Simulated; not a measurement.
**Zr₈O₁₅: a changed input and its effect**

System: Zr₈O₁₅ (defect cell, 23 atoms in the cell).
Method of run A: DFT PBE, scalar-relativistic, plane waves, PAW, no spin polarisation.

The structure derives from a Materials Project entry. Text and figures count atoms from 1; the logs count them from 0 in places.

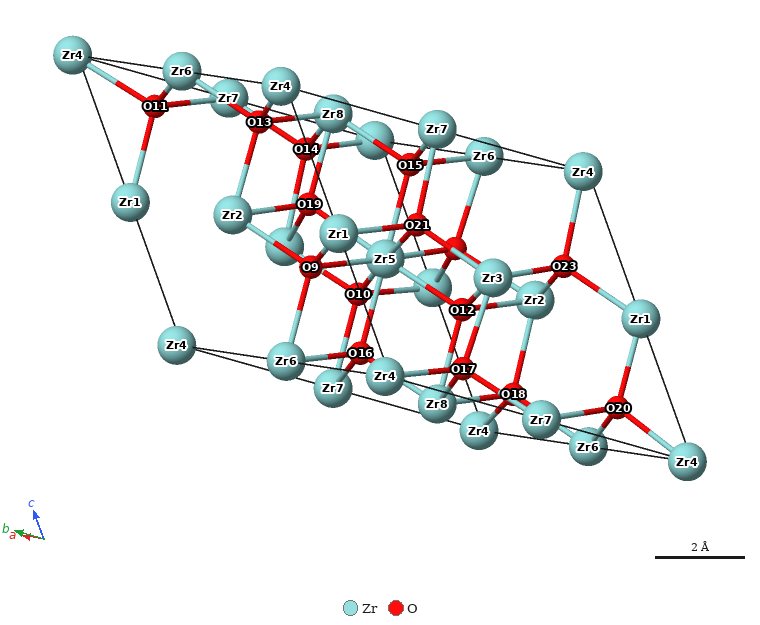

Fig. 1: The starting structure (ball-and-stick view of the cell of the calculation, seen at an oblique angle; atoms are numbered from 1 in the order of the input).

**Input file, run A**
```yaml
crystal:
  lattice:
    - [-5.1158283606, 5.1158283606, 0.0]
    - [-5.1158283606, 0.0, 5.1158283606]
    - [0.0, 5.1158283606, 5.1158283606]
  atoms:
    - { symbol: Zr, position: [1.0073277242, 0.9952562843, 0.4945776802] }
    - { symbol: Zr, position: [0.5032680643, 1.00035351, 0.5042634192] }
    - { symbol: Zr, position: [1.0119872554, 0.4823406036, 0.4922704095] }
    - { symbol: Zr, position: [0.9995858512, 1.0188625571, -0.0039734528] }
    - { symbol: Zr, position: [0.5, 0.5, 0.5] }
    - { symbol: Zr, position: [0.5, 1.0, 0.0] }
    - { symbol: Zr, position: [1.0, 0.5, 0.0] }
    - { symbol: Zr, position: [0.5, 0.5, 0.0] }
    - { symbol: O, position: [0.375, 0.875, 0.375] }
    - { symbol: O, position: [0.875, 0.375, 0.375] }
    - { symbol: O, position: [0.875, 0.875, 0.875] }
    - { symbol: O, position: [0.375, 0.375, 0.375] }
    - { symbol: O, position: [0.375, 0.875, 0.875] }
    - { symbol: O, position: [0.875, 0.375, 0.875] }
    - { symbol: O, position: [0.375, 0.375, 0.875] }
    - { symbol: O, position: [0.625, 0.625, 0.125] }
    - { symbol: O, position: [0.1234375073, 0.6318059644, 0.1236688693] }
    - { symbol: O, position: [0.6170153561, 0.1227039165, 0.1314730686] }
    - { symbol: O, position: [0.6176707047, 0.6244766846, 0.6388770742] }
    - { symbol: O, position: [0.1198563368, 0.1166349339, 0.1412516271] }
    - { symbol: O, position: [0.1233113018, 0.6120648877, 0.6249177595] }
    - { symbol: O, position: [0.6326987482, 0.1326389485, 0.6294858875] }
    - { symbol: O, position: [0.125, 0.125, 0.625] }
  host:
    lattice:
      - [0.0, 2.5579141803, 2.5579141803]
      - [2.5579141803, 0.0, 2.5579141803]
      - [2.5579141803, 2.5579141803, 0.0]
    atoms:
      - { symbol: Zr, position: [0.0, 0.0, 0.0] }
      - { symbol: O, position: [0.25, 0.25, 0.25] }
      - { symbol: O, position: [0.75, 0.75, 0.75] }
basis:
  ecutwfc: 420
  xc_grid: 2
kpoints:
  mp_grid: { grid: [2, 2, 2], shift: [0.0, 0.0, 0.0] }
hamiltonian:
  xc: pbe
scf:
  occupations: { method: gaussian, width: 0.01 }
output:
  forces: true
  stress: false
  eigenvalues: true
  charged_corrections:
    defect_position: [0.875, 0.875, 0.375]
    epsilon: [[48.3206, 0.0, 0.0], [0.0, 48.3206, 0.0], [0.0, 0.0, 48.3206]]
  write_density: true
  write_potential: true
  elf: true
  volumetric_format: npy
relax:
  adjacent_minimum: "off"
  f_tol: 0.025
  max_steps: 45
```

Command:
```bash
dft run input.yaml --threads 4 --pin off --max-ram 10240MiB --backend cpu --events-out ev --progress --plain --runs-dir out
```

Hardware: 4 threads of Arm Neoverse V1, 24 GiB of memory available, shared host.

**Output, shortened to warnings, some set-up lines, iterations and results (run A)**
```
Basis set: ecut = 420 eV, 5209 PW (Γ), exchange–correlation on 100×100×100 points (8 copies of the dense FFT grid, shifted against one another)
Symmetry: 1 space group operations
k-points: 8
Initial density: superposition of atomic densities (neutral atoms: chi_scale 0, normalization atom), corrected by the library's trained network
[...]
SCF iter   1: F=—  HF=-42019.391026 eV  |F-HF|=—  |Δ(HF+E_count)|=         —  Δρ=6.23e-3  dr2=1.99e-1  ethr=1.77e-3  ⟨swp⟩=4.9  Hψ=3369  notcnv=0  defer=54
SCF iter   2: F=—  HF=-42019.352632 eV  |F-HF|=—  |Δ(HF+E_count)|=   3.84e-2  Δρ=3.70e-3  dr2=5.11e-2  ethr=1.07e-4  ⟨swp⟩=2.0  Hψ=1138  notcnv=0  defer=126
SCF iter   3: F=—  HF=-42019.343165 eV  |F-HF|=—  |Δ(HF+E_count)|=   9.47e-3  Δρ=2.31e-3  dr2=1.75e-2  ethr=2.75e-5  ⟨swp⟩=2.6  Hψ=1275  notcnv=0  defer=126
SCF iter   4: F=—  HF=-42019.339442 eV  |F-HF|=—  |Δ(HF+E_count)|=   3.72e-3  Δρ=4.50e-4  dr2=6.03e-4  ethr=9.43e-6  ⟨swp⟩=2.8  Hψ=1296  notcnv=0  defer=126
SCF iter   5: F=—  HF=-42019.339385 eV  |F-HF|=—  |Δ(HF+E_count)|=   5.72e-5  Δρ=1.27e-4  dr2=3.86e-5  ethr=3.24e-7  ⟨swp⟩=2.0  Hψ=1283  notcnv=0  defer=126
[... 61 lines ...]
SCF iter   1: F=—  HF=-42020.502965 eV  |F-HF|=—  |Δ(HF+E_count)|=         —  Δρ=1.94e-5  dr2=8.19e-7  ethr=4.38e-10  ⟨swp⟩=1.0  Hψ=2208  notcnv=0
SCF iter   2: F=—  HF=-42020.502579 eV  |F-HF|=—  |Δ(HF+E_count)|=   3.86e-4  Δρ=7.65e-6  dr2=1.48e-7  ethr=4.38e-10  ⟨swp⟩=2.0  Hψ=1543  notcnv=0
SCF iter   3: F=-42020.502579 eV  HF=-42020.502579 eV  |F-HF|=4.28e-8  |Δ(HF+E_count)|=   4.21e-8  Δρ=4.42e-6  dr2=5.46e-8  ethr=5.38e-11  ⟨swp⟩=7.0  Hψ=5048  notcnv=0
SCF 9 converged in 3 iterations: F = -42020.502579 eV  dr2 = 5.46e-8
relax step   9: F+E_penalty+E_count = -42020.50257927 eV  Δ(F+E_penalty+E_count) = -4.706e-7 eV  max|allowed force component| = 1.234e-2 eV/Å  Δτ_max = 0.0000 Å  (3 SCF …
SCF converged after 3 iterations
Free energy (F): -42020.502579 eV
Harris-Foulkes:  -42020.502579 eV  (|F-HF|=4.28e-8)
Internal energy: -42020.502579 eV  (E = F + TS)
E sigma→0 (E₀):  -42020.502579 eV
Fermi energy:    14.522792 eV
--- Per-component energies (eV) ---
  E_band       = -618.192183
  E_kinetic    = 5322.819996
  E_local      = -9369.949898  (includes V_loc(G=0)·N_el)
  E_nonlocal   = 1326.441444
  E_hartree    = 3116.518230
  E_xc         = -2419.167474
  E_vxc        = -2964.835546  (∫ρ·V_xc dr)
  E_paw        = -25994.115406  (= ΣΔE_a)
  E_vpaw       = -1165.741014  (= ΣTr[D̂ρ^β])
  E_aug_tail   = 0.037473  (compensation charges beyond the density's cutoff)
  E_ewald      = -14003.086944
  E_smearing   = -0.000000  (= −TS)
  E_closure    = -0.000000  (closes the sum)
  Σ components = -42020.502579   (vs F -42020.502579, Δ=0.00e0)
--- Forces (eV/Å), atoms counted from 1 ---
  atom   1  Zr     0.00716575    -0.00500218    -0.00453240
  atom   2  Zr     0.00939471    -0.01042949     0.00959288
  atom   3  Zr    -0.00444592    -0.00533338     0.00786304
  atom   4  Zr    -0.00425272    -0.00254421    -0.00591397
  atom   5  Zr     0.00009502    -0.00715538    -0.00074648
  atom   6  Zr     0.00550366     0.00069918    -0.00741509
  atom   7  Zr    -0.00171212    -0.00284938    -0.00092004
  atom   8  Zr    -0.00818459     0.00173444     0.00639077
  atom   9  O      0.00009438    -0.00067304    -0.00870393
  atom  10  O     -0.00147432     0.00235517    -0.00047377
  atom  11  O      0.00745918    -0.00491116    -0.00228597
  atom  12  O     -0.00815110    -0.00043025     0.00057911
  atom  13  O     -0.00137840    -0.00976505    -0.00332742
  atom  14  O     -0.00187371    -0.00543895     0.00670101
  atom  15  O      0.00119220     0.00325836    -0.00030005
  atom  16  O      0.00059805     0.00810339     0.00021915
  atom  17  O     -0.00443692     0.00445290    -0.01149909
  atom  18  O      0.00254397    -0.00106360     0.00346439
  atom  19  O      0.00830175     0.00530676     0.00326734
  atom  20  O     -0.01235366     0.00482389    -0.00226789
  atom  21  O      0.00108062     0.01075947     0.00107884
  atom  22  O      0.00386542     0.00467556     0.00933312
  atom  23  O      0.00076690     0.00948513    -0.00029312
  max |Σ_I F_I| component: 2.02e-4 eV/Å
--- Relaxed structure (9 steps of the walk, 9 accepted, 0 SCFs on fresh bases) ---
  F+E_penalty+E_count = -42020.50257927 eV   max|allowed force component| = 1.234e-2 eV/Å
  atoms:
    - { symbol: Zr, position: [1.0016096402888044, 1.0021698975040754, 0.5010779962638505] }
    - { symbol: Zr, position: [0.5173073038091863, 0.9958360895679151, 0.49135754460720993] }
[...]
```

For run B the input was changed thus:
```diff
-  mp_grid: { grid: [2, 2, 2], shift: [0.0, 0.0, 0.0] }
+  mp_grid: { grid: [2, 2, 2], shift: [0.5, 0.5, 0.5] }
+  dispersion: d3bjatm
-  stress: false
-  charged_corrections:
-    defect_position: [0.875, 0.875, 0.375]
-    epsilon: [[48.3206, 0.0, 0.0], [0.0, 48.3206, 0.0], [0.0, 0.0, 48.3206]]
-  write_density: true
-  write_potential: true
-  elf: true
-  volumetric_format: npy
```

How does run B compare with run A?

The total energies belong to different models, so their difference says nothing on which is more stable or more accurate. The gap on the mesh goes from 0.99 to 1.21 eV. The SCF takes 54 iterations over all geometry steps against 53. The irreducible k-points go from 8 to 4.

**Output, shortened to warnings, some set-up lines, iterations and results (run B)**
```
Basis set: ecut = 420 eV, 5209 PW (Γ), exchange–correlation on 100×100×100 points (8 copies of the dense FFT grid, shifted against one another)
Symmetry: 1 space group operations
k-points: 4 of 8 (time reversal used)
Initial density: superposition of atomic densities (neutral atoms: chi_scale 0, normalization atom), corrected by the library's trained network
[...]
SCF iter   1: F=—  HF=-42025.039760 eV  |F-HF|=—  |Δ(HF+E_count)|=         —  Δρ=6.16e-3  dr2=1.95e-1  ethr=1.77e-3  ⟨swp⟩=4.2  Hψ=1652  notcnv=0  defer=28
SCF iter   2: F=—  HF=-42025.001565 eV  |F-HF|=—  |Δ(HF+E_count)|=   3.82e-2  Δρ=3.64e-3  dr2=4.92e-2  ethr=1.05e-4  ⟨swp⟩=2.0  Hψ=561  notcnv=0  defer=71
SCF iter   3: F=—  HF=-42024.992550 eV  |F-HF|=—  |Δ(HF+E_count)|=   9.01e-3  Δρ=2.25e-3  dr2=1.67e-2  ethr=2.65e-5  ⟨swp⟩=2.8  Hψ=613  notcnv=0  defer=71
SCF iter   4: F=—  HF=-42024.989064 eV  |F-HF|=—  |Δ(HF+E_count)|=   3.49e-3  Δρ=4.57e-4  dr2=6.23e-4  ethr=8.97e-6  ⟨swp⟩=2.2  Hψ=626  notcnv=0  defer=71
SCF iter   5: F=—  HF=-42024.989007 eV  |F-HF|=—  |Δ(HF+E_count)|=   5.63e-5  Δρ=1.27e-4  dr2=3.96e-5  ethr=3.35e-7  ⟨swp⟩=2.0  Hψ=636  notcnv=0  defer=71
[... 62 lines ...]
SCF iter   1: F=—  HF=-42026.147888 eV  |F-HF|=—  |Δ(HF+E_count)|=         —  Δρ=1.53e-5  dr2=5.93e-7  ethr=3.22e-10  ⟨swp⟩=1.0  Hψ=1104  notcnv=0
SCF iter   2: F=—  HF=-42026.147476 eV  |F-HF|=—  |Δ(HF+E_count)|=   4.13e-4  Δρ=7.65e-6  dr2=1.77e-7  ethr=3.19e-10  ⟨swp⟩=2.0  Hψ=774  notcnv=0
SCF iter   3: F=-42026.147476 eV  HF=-42026.147476 eV  |F-HF|=6.28e-8  |Δ(HF+E_count)|=   5.01e-8  Δρ=4.40e-6  dr2=7.05e-8  ethr=5.38e-11  ⟨swp⟩=3.2  Hψ=1225  notcnv=0
SCF 9 converged in 3 iterations: F = -42026.147476 eV  dr2 = 7.05e-8
relax step   9: F+E_penalty+E_count = -42026.14747592 eV  Δ(F+E_penalty+E_count) = -2.004e-7 eV  max|allowed force component| = 1.326e-2 eV/Å  Δτ_max = 0.0000 Å  (3 SCF …
SCF converged after 3 iterations
Free energy (F): -42026.147476 eV
Harris-Foulkes:  -42026.147476 eV  (|F-HF|=6.28e-8)
Internal energy: -42026.147476 eV  (E = F + TS)
E sigma→0 (E₀):  -42026.147476 eV
Fermi energy:    14.496937 eV
--- Per-component energies (eV) ---
  E_band       = -618.200586
  E_kinetic    = 5322.710764
  E_local      = -9371.408448  (includes V_loc(G=0)·N_el)
  E_nonlocal   = 1326.579268
  E_hartree    = 3117.228683
  E_xc         = -2419.135747
  E_vxc        = -2964.796940  (∫ρ·V_xc dr)
  E_paw        = -25994.151981  (= ΣΔE_a)
  E_vpaw       = -1165.778412  (= ΣTr[D̂ρ^β])
  E_aug_tail   = 0.037475  (compensation charges beyond the density's cutoff)
  E_ewald      = -14002.383713
  E_disp       = -5.623777  (pairwise vdW)
  E_smearing   = -0.000000  (= −TS)
  E_closure    = 0.000000  (closes the sum)
  Σ components = -42026.147476   (vs F -42026.147476, Δ=0.00e0)
--- Forces (eV/Å), atoms counted from 1 ---
  atom   1  Zr    -0.00787267    -0.00197270     0.00694383
  atom   2  Zr     0.00363697    -0.00128093     0.00510112
  atom   3  Zr     0.00716980    -0.00068754    -0.00762202
  atom   4  Zr    -0.00260402    -0.00251965    -0.00165940
  atom   5  Zr     0.00190837     0.00206270     0.00150500
  atom   6  Zr    -0.00560155     0.00122762     0.00924483
  atom   7  Zr    -0.00336805     0.00575417    -0.00292509
  atom   8  Zr     0.00948912     0.00248565    -0.00593481
  atom   9  O      0.00213968    -0.00114254     0.00333494
  atom  10  O      0.00091825     0.00625889     0.00124943
  atom  11  O     -0.00557152     0.00033025    -0.00330368
  atom  12  O      0.00278805    -0.00156230     0.00199110
  atom  13  O      0.00099340    -0.01325580    -0.00008573
  atom  14  O     -0.00343291     0.00091079    -0.00629479
  atom  15  O     -0.00073755    -0.00010812    -0.00120261
  atom  16  O     -0.00066754     0.00701729    -0.00248255
  atom  17  O     -0.00482641    -0.00089972     0.00565015
  atom  18  O      0.00071068    -0.01056186     0.00112771
  atom  19  O     -0.00373368    -0.00046004     0.00336162
  atom  20  O      0.00544127    -0.00075228    -0.00306527
  atom  21  O      0.00178862     0.00082397    -0.00004784
  atom  22  O      0.00234408     0.00011271    -0.00383501
  atom  23  O     -0.00109358     0.00825331    -0.00123141
  max |Σ_I F_I| component: 1.81e-4 eV/Å
--- Relaxed structure (9 steps of the walk, 9 accepted, 0 SCFs on fresh bases) ---
  F+E_penalty+E_count = -42026.14747592 eV   max|allowed force component| = 1.326e-2 eV/Å
  atoms:
    - { symbol: Zr, position: [1.0010547646852062, 1.0021895240154013, 0.5011529456834745] }
    - { symbol: Zr, position: [0.5150112963599726, 0.9961910016179909, 0.49269736171230827] }
[...]
```

**The two runs side by side**

| quantity | run A | run B |
| --- | --- | --- |
| outcome | converged | converged |
| free energy per atom (eV) | −1826.9784 | −1827.2238 |
| gap on the mesh (eV) | 0.99 | 1.21 |
| largest force (eV/Å) | 0.017 | 0.013 |
| SCF iterations | 53 | 54 |
| irreducible k-points | 8 | 4 |
| wall time (shared host) | 49 s | 57 s |
